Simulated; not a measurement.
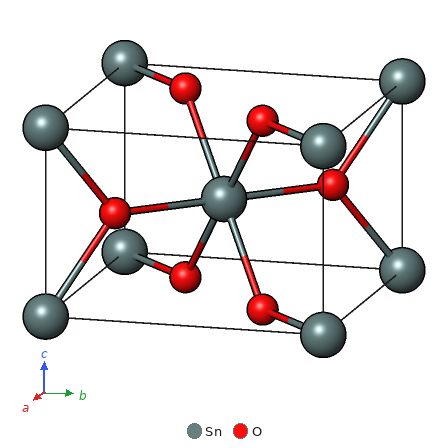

System: SnO₂, space group P4_2/mnm (No. 136). The picture shows the conventional cell.

The given structure:
```yaml
crystal:
  lattice:
    - [4.73735, 0.00000, 0.00000]
    - [0.00000, 4.73735, 0.00000]
    - [0.00000, 0.00000, 3.18640]
  atoms:
    - { symbol: Sn, position: [0.00000, 0.00000, 0.00000] }
    - { symbol: Sn, position: [0.50000, 0.50000, 0.50000] }
    - { symbol: O, position: [0.30562, 0.30562, 0.00000] }
    - { symbol: O, position: [0.19438, 0.80562, 0.50000] }
    - { symbol: O, position: [0.69438, 0.69438, 0.00000] }
    - { symbol: O, position: [0.80562, 0.19438, 0.50000] }
```

Computed with an electronic-structure code: periodic Kohn-Sham DFT of a crystal at fixed atoms, scaled to the stated factor times the given cell; pressure positive in compression. Level: LDA.

method all-electron PAW; relativity scalar; k mesh 4×4×6; occupations Fermi–Dirac; smearing width 0.03 eV; nucleus Gaussian.

V(given) is 11.92 Å³/atom.

Predict the pressure and largest field gradient Vzz against V/V(given). The V/V(given) takes the values 0.98, 1.00, 1.01, 1.04.

The pressure falls from 3.6 GPa at V/V(given) 0.98 to −8.5 GPa at 1.04, and changes sign near 1.00. The largest field gradient Vzz falls from −10.116 1e21 V/m² at V/V(given) 0.98 to −10.909 1e21 V/m² at 1.04.

```tsv
V/V(given)	pressure (GPa)	largest field gradient Vzz (1e21 V/m²)
0.98	3.6	-10.116
1.00	-0.9	-10.387
1.01	-3.0	-10.520
1.04	-8.5	-10.909
```

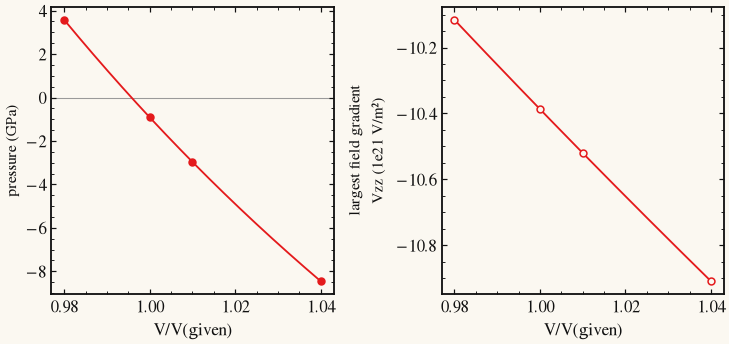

Note: field gradient without spin-orbit coupling on heavy atoms; the atomic fractions, and in a volume scan the shape, are frozen while scaling, which makes layered, chain and framework solids too stiff.

Timing: 4 timed runs behind this (inputs of 6 atoms) needed 9.3 to 30 s of wall time each, on 2 threads of Arm Neoverse V1. Launch command: `dft run input.yaml --threads 2 --pin off --max-ram 8192MiB --backend cpu --events-out ev --progress --plain --runs-dir out`. The hosts were shared, so the times are rough. The program was a development build.
